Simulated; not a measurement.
This input was run:

```
crystal:
  lattice:
    - [4.22098396, 0.0, 0.0]
    - [-2.11049198, 3.65547934, 0.0]
    - [0.0, 0.0, 7.11114449]
  atoms:
    - { symbol: As, position: [0.6666666667, 0.3333333333, 0.73305313] }
    - { symbol: As, position: [0.3333333333, 0.6666666667, 0.26694687] }
    - { symbol: Eu, position: [0.0, 0.0, 0.0], spin: 7.45 }
    - { symbol: Zn, position: [0.6666666667, 0.3333333333, 0.36750673] }
    - { symbol: Zn, position: [0.3333333333, 0.6666666667, 0.63249327] }
basis:
  ecutwfc: 420
kpoints:
  mp_grid: { grid: [9, 9, 6] }
hamiltonian:
  xc: pbe
scf:
  occupations: { method: gaussian, width: 0.05 }
  lower_state_search: "off"
output:
  forces: true
  stress: true
  eigenvalues: true
  populations: true
  hubbard: { sites: [{ species: Eu, l: f }] }
magnetization:
  spin_polarized: true
relax:
  adjacent_minimum: "off"
  f_tol: 0.005
  max_steps: 80
  cell: { stress_tol: 0.05 }
```

Command:
```bash
dft run input.yaml --threads 8 --pin off --max-ram 14336MiB --backend cpu --events-out ev --progress --plain --runs-dir out
```

How will the Eu f shell be filled?

Counting eigenvalues over 0.6 as filled, Eu has 7 filled f states (f⁷), 7 up and 0 down; the eigenvalues sum to 6.9.

The run may have settled in a state above the lowest, so this need not be the ground state. Spin-orbit coupling is left out, which matters for Eu. Open shells can settle in several states, and this one need not be the lowest.

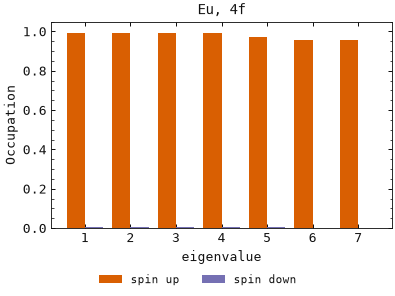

Eigenvalues of the local occupation matrix of the f shell (Löwdin-orthogonalised atomic projectors).

Timing: a run of the PBE cell relaxation behind this (5 atoms in its input) took 30 s (wall time) on 8 threads of Arm Neoverse V2, with a peak memory of 0.93 GiB. The host was shared, and the program was a development build.
